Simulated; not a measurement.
The coordinates of a crystal:

```cif
data_structure
_symmetry_space_group_name_H-M 'P 1'
_symmetry_Int_Tables_number 1
_cell_length_a 3.7809
_cell_length_b 3.7809
_cell_length_c 5.6144
_cell_angle_alpha 90.000
_cell_angle_beta 90.000
_cell_angle_gamma 90.000
_cell_volume 80.26
loop_
_atom_site_label
_atom_site_type_symbol
_atom_site_fract_x
_atom_site_fract_y
_atom_site_fract_z
_atom_site_occupancy
K1 K 0.00000 0.00000 0.00000 1
F1 F 0.50000 0.50000 0.00000 1
K2 K 0.50000 0.50000 0.50000 1
F2 F 0.00000 0.00000 0.50000 1
```

Describe what this structure looks like.

Answer. Its composition is KF. The structure has I4/mmm (No. 139) symmetry and a body-centred tetragonal lattice. Counting shared atoms by their share gives 2 K, 2 F, or 4 atoms. The polyhedra are KF6 octahedra; they share corners and edges. K is coordinated by six F in an octahedral arrangement at 2.67 to 2.81 Å. Each F atom is coordinated by six K in an octahedral arrangement at 2.67 to 2.81 Å. The bonds build a three-dimensional framework.

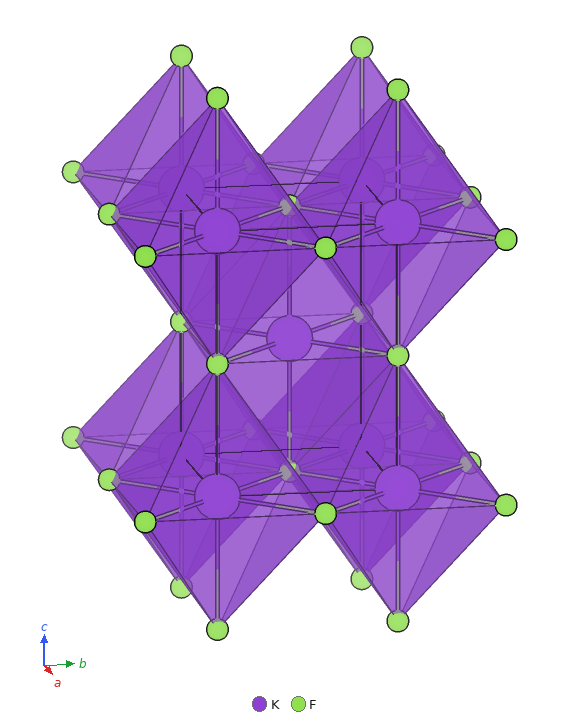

Polyhedral drawing of the structure, looking slightly off an axis. Thin lines show the conventional unit cell, with boundary atoms drawn in all their periodic places. Some atoms of the next cells are drawn as well.

Starting structure: a structure as deposited in the Crystallography Open Database. The cell was then strained or its atoms displaced on purpose. It was run through an electronic-structure code as a DFT input.

The r2SCAN single point behind this (2 atoms in its input) took 5.1 s of wall time on one thread of Arm Neoverse V1, with a peak memory of 0.41 GiB. Launch command: `dft run input.yaml --threads 1 --pin off --max-ram 2560MiB --backend cpu --events-out ev --progress --plain --runs-dir out`. The host was shared, so the time is rough. The program was a development build.
